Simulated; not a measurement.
# Calculations on ZrO₂

Part 1: Relaxation

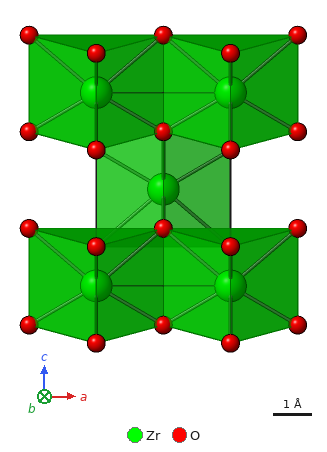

Crystalline ZrO₂ (set up in P4_2/nmc), before the relaxation. Style: polyhedral. Shown: the cell of the calculation, along the b axis.

These are results of an electronic-structure code, DFT r2SCAN, scalar-relativistic, plane waves, PAW, not measurements.

The input:
```yaml
crystal:
  lattice:
    - [3.5961, 0.0, 0.0]
    - [0.0, 3.5961, 0.0]
    - [0.0, 0.0, 5.177]
  atoms:
    - { symbol: Zr, position: [0.0, 0.0, 0.0] }
    - { symbol: Zr, position: [0.5, 0.5, 0.5] }
    - { symbol: O, position: [0.0, 0.5, 0.203] }
    - { symbol: O, position: [0.0, 0.5, 0.703] }
    - { symbol: O, position: [0.5, 0.0, 0.297] }
    - { symbol: O, position: [0.5, 0.0, 0.797] }
basis:
  ecutwfc: 500
kpoints:
  mp_grid: { grid: [6, 6, 6] }
hamiltonian:
  xc: r2scan
scf:
  occupations: { method: gaussian, width: 0.02 }
output:
  forces: true
  stress: true
  eigenvalues: true
  write_density: true
  write_potential: true
  elf: true
  volumetric_format: npy
relax:
  adjacent_minimum: "off"
  f_tol: 0.005
  max_steps: 80
  cell: { stress_tol: 0.05 }
```

Command:
```bash
dft run input.yaml --threads 1 --pin off --max-ram 2560MiB --backend cpu --events-out ev --progress --plain --runs-dir out
```

Predict the outcome.

The largest moves relative to the cell, 0.033 Å, are those of O3, O4, O5 and O6. O5 goes along +c. Zr stays in place. The drawn cell changes as follows: a = b 3.596 → 3.601 Å (+0.1 %), c 5.177 → 5.228 Å (+1.0 %); the volume changes by +1.3 %. Near-neighbour distances that change, for instance: Zr1–O4 2.366 → 2.399 Å, Zr1–O3 2.083 → 2.074 Å. The space group stays P4_2/nmc (No. 137). After 4 accepted moves (5 points after the start) the energy has fallen by 1.6 meV per atom. Largest force component: 0.064 eV/Å at the start, 0.00025 eV/Å at the end. Pressure: 1.47 GPa at the start and −0.02 GPa at the end. The SCF was repeated once at an unchanged geometry on a basis and grid sized afresh for the cell, which shifted the energy by 0.1 meV per atom at most.

After the run, drawn alike:

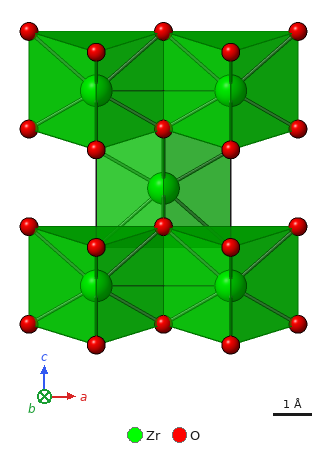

Part 2: Scan

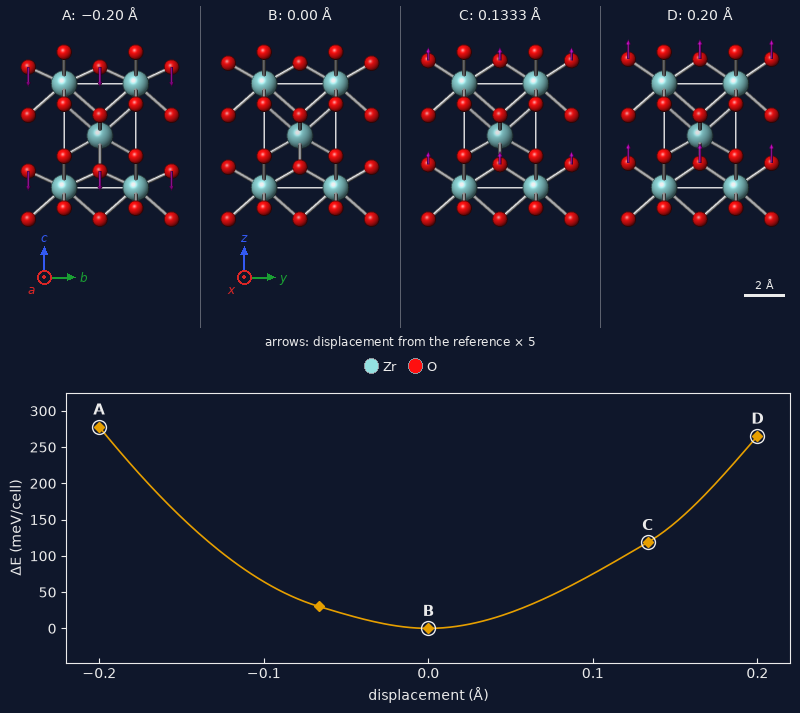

Crystalline ZrO$_{2}$ (P4_2/nmc): an O atom (one in each cell of 6 atoms) is moved along Cartesian [0 0 1], all else fixed. The lettered frames are marked on the plot. A ball-and-stick model of the cell of the calculation, seen along the a axis. Purple arrows: displacements from the reference.

These are results of an electronic-structure code, DFT r2SCAN, scalar-relativistic, plane waves, PAW, not measurements. Settings: plane-wave cutoff 500 eV; k-point mesh 6 × 6 × 6; occupations gaussian; smearing width 0.05 eV; no spin polarisation. Energies (free energies at the smearing named) are counted from the relaxed crystal.

Q: What does the scan show?

A: Of the computed points the lowest is at the displacement 0.00 Å, 0.0 meV/cell. At the ends of the scan the energy is 277.8 meV/cell (−0.20 Å) and 265.1 meV/cell (0.20 Å). The curvature at zero is about 14 eV/Å². The well is nearly symmetric. At the highest point the shortest interatomic distance is 1.98 Å, against 2.07 Å in the reference. The distortion takes the space group from P4_2/nmc to Pmm2.

The computed points:

```
displacement (Å)  ΔE (meV/cell)
         −0.2000          277.8
         −0.0667           30.4
          0.0000            0.0
          0.1333          118.5
          0.2000          265.1
```

Part 3: Scan

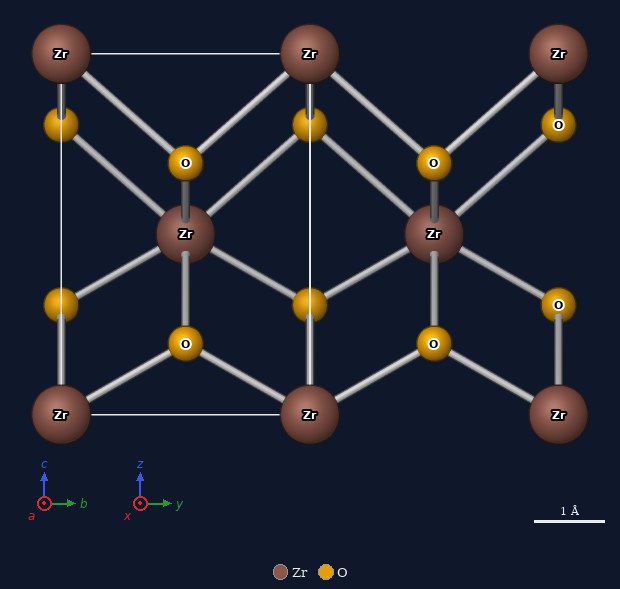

A scan of a crystal of ZrO2 (P4_2/nmc): the ratio of the cell's length along z to its lengths across, counted as 1 for the reference, is changed at fixed volume (a c/a path), with the atoms kept at their fractional coordinates. x, y and z are the Cartesian axes of the input. The picture shows the reference cell. The picture is a ball-and-stick view of the cell of the calculation, repeated 1 × 2 × 1 with one cell outlined, seen along the a axis.

Level of theory: DFT r2SCAN, scalar-relativistic, plane waves, PAW. Settings: plane-wave cutoff 500 eV; k-point mesh 8 × 8 × 6; occupations gaussian; smearing width 0.05 eV; no spin polarisation. Energies (free energies at the smearing named) are counted from the relaxed crystal.

```xyz
6
Lattice="3.6015 0.0000 0.0000 0.0000 3.6015 0.0000 0.0000 0.0000 5.2281" Properties=species:S:1:pos:R:3 pbc="T T T"
Zr    0.0000    0.0000    0.0000
Zr    1.8007    1.8007    2.6141
O     0.0000    1.8007    1.0288
O     3.6015    1.8007    3.6428
O     1.8007    3.6015    1.5853
O     1.8007    3.6015    4.1994
```

### Give the energy at each point (the relative ratio: 0.80, 0.85, 0.92, 0.96, 1.00, 1.05, 1.10, 1.20).

```csv
axial ratio over its reference value,ΔE (meV/atom)
0.80,440
0.85,228
0.92,58
0.96,14
1.00,0
1.05,19
1.10,71
1.20,251
```

Of the computed points the lowest is at the relative ratio 1.00, 0 meV/atom. The distortion keeps the space group P4_2/nmc. At the relative ratio 0.80 the cell of the drawing goes a 3.601 → 3.880 Å, b 3.601 → 3.880 Å, c 5.228 → 4.505 Å.

The computed profile:

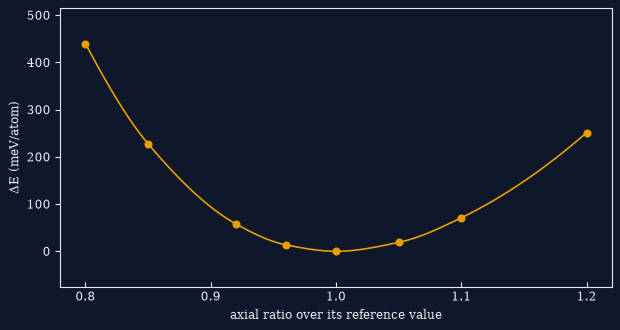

Timing: 13 of the runs behind this (r2SCAN single point; inputs of 6 atoms) needed 26 to 50 s of wall time each (median 31 s), on one thread of Intel Xeon at 2.5 GHz (Skylake/Cascade Lake). The hosts were shared, and the program was a development build.
